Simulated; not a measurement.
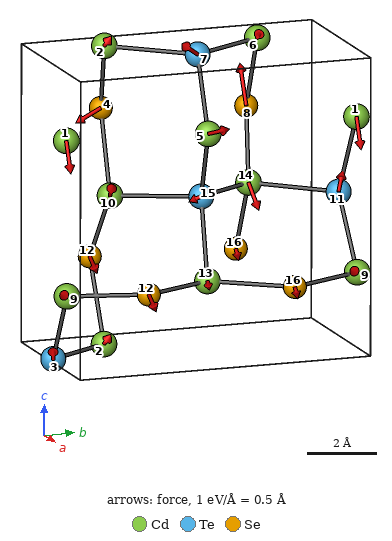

Starting geometry of a crystal of Cd2TeSe (built on the database structure type) with the computed forces as red arrows. A ball-and-stick model of the cell of the calculation, reduced to other axes, seen slightly off an axis. Lengths and directions refer to the drawn axes.

Case: shaken.

These are results of DFT, PBEsol, plane waves, PAW, not measurements.

Input file:
```yaml
crystal:
  lattice:
    - [8.8923228847, -0.1388666786, -0.0181185948]
    - [-0.1388666786, 8.8270964176, 0.025920227]
    - [-0.0127435479, 0.0182307546, 6.3234486968]
  atoms:
    - { symbol: Cd, position: [0.2295853533, 0.0024207121, 0.7467572201] }
    - { symbol: Cd, position: [-0.0016560572, 0.2409348228, 0.2187352965] }
    - { symbol: Te, position: [-0.0092879757, 0.0046904591, 0.5200728142] }
    - { symbol: Se, position: [0.2359732884, 0.2719445627, 0.0074143119] }
    - { symbol: Cd, position: [0.2428902602, 0.4869805269, 0.7684288783] }
    - { symbol: Cd, position: [0.0087009347, 0.7605319425, 0.2535277132] }
    - { symbol: Te, position: [0.0161045046, 0.5105819716, 0.4727374335] }
    - { symbol: Se, position: [0.2658246015, 0.7683714387, 0.0308399495] }
    - { symbol: Cd, position: [0.748842816, 0.0012378743, 0.7658659587] }
    - { symbol: Cd, position: [0.5015794676, 0.2601129258, 0.2229809427] }
    - { symbol: Te, position: [0.5102408239, -0.0111272157, 0.5127073004] }
    - { symbol: Se, position: [0.7311060771, 0.2348705129, 0.0055797597] }
    - { symbol: Cd, position: [0.73701504, 0.486116131, 0.7631886225] }
    - { symbol: Cd, position: [0.4983428085, 0.7403883996, 0.2076954591] }
    - { symbol: Te, position: [0.4881618147, 0.5159593931, 0.5103265483] }
    - { symbol: Se, position: [0.7469018268, 0.73938354, -0.0008455173] }
kpoints:
  mp_grid: { grid: [2, 2, 4] }
hamiltonian:
  xc: pbesol
scf:
  occupations: { method: fermi_dirac, width: 0.05 }
relax:
  f_tol: 0.01
  cell: {}
  max_steps: 120
```

Question: What follows when this structure is relaxed?

Answer: It isn't relaxed: the largest force vector, on Se8, is 2.84 eV/Å. The final displacements follow the starting forces only in part (cosine between the two patterns 0.78). The atom that moves furthest relative to the cell is Se8 (0.30 Å along [−2 −1 1]). Largest moves by element: Se 0.30 Å, Te 0.26 Å, Cd 0.20 Å. The drawn cell changes as follows: a 6.323 → 6.217 Å (−1.7 %), b 8.828 → 8.946 Å (+1.3 %), c 8.893 → 8.946 Å (+0.6 %), α 88.2° → 90.0°, β 89.8° → 90.0°, γ 89.7° → 90.0°; the volume changes by +0.3 %. Near-neighbour distances that change, for instance: Cd5–Se8 2.997 → 2.662 Å, Te7–Cd13 3.095 → 2.788 Å, Se8–Cd14 2.366 → 2.662 Å, Se4–Cd5 2.419 → 2.662 Å. Among the angles between lasting bonds that change: Cd1–Se8–Cd14 120.3° → 107.1°, Te11–Cd14–Te15 94.6° → 106.7°, Cd9–Se12–Cd10 118.3° → 107.1°. The space group (tolerance 0.01 Å) goes from P1 (No. 1) to P-4m2 (No. 115). Over 4 accepted moves (5 points after the start) the energy falls by 108 meV per atom. Largest force component: 2.3 eV/Å at the start, 0.00091 eV/Å at the end. The pressure goes from 1.48 to 0.00 GPa. At 1 point the geometry stayed and the basis and grid were re-selected for the new cell (energy shift of less than 0.05 meV per atom at most each time).

Timing: the PBEsol relaxation behind this (16 atoms in its input) took 36 s of wall time on one NVIDIA H100 GPU, with 2 threads of AMD EPYC 7R13 (Zen 3). The host was shared, and the program was a development build.
